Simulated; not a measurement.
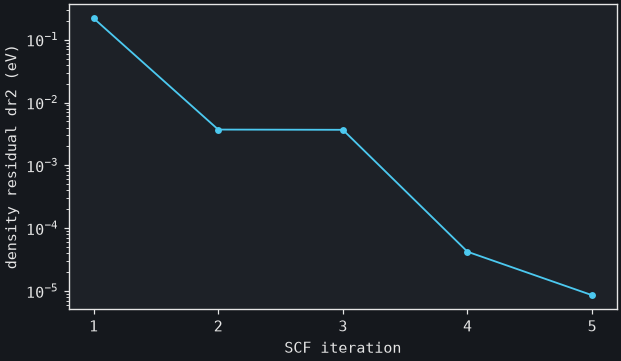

Plot: SCF iterations of a calculation: density residual dr2. The run: Cu (P1, 8 atoms in the cell), by DFT PBEsol, scalar-relativistic, plane waves, PAW; cutoff 420 eV, 21×21×3 k-mesh, Gaussian smearing of 0.15 eV. The starting density is a sum of atomic densities corrected by a trained network.

It was still iterating, at step 5, when the time limit ended it. The residual is still falling at the last step (down to 9 × 10⁻⁶). From the first spectrum the program read the system as a metal and chose the Kerker preconditioner. The residual starts near 0.2 and ends near 9 × 10⁻⁶ eV.

The PBEsol single point behind this was stopped at its time limit after 2.4 min of wall time on 2 threads of Arm Neoverse V2. Shared host; development build.
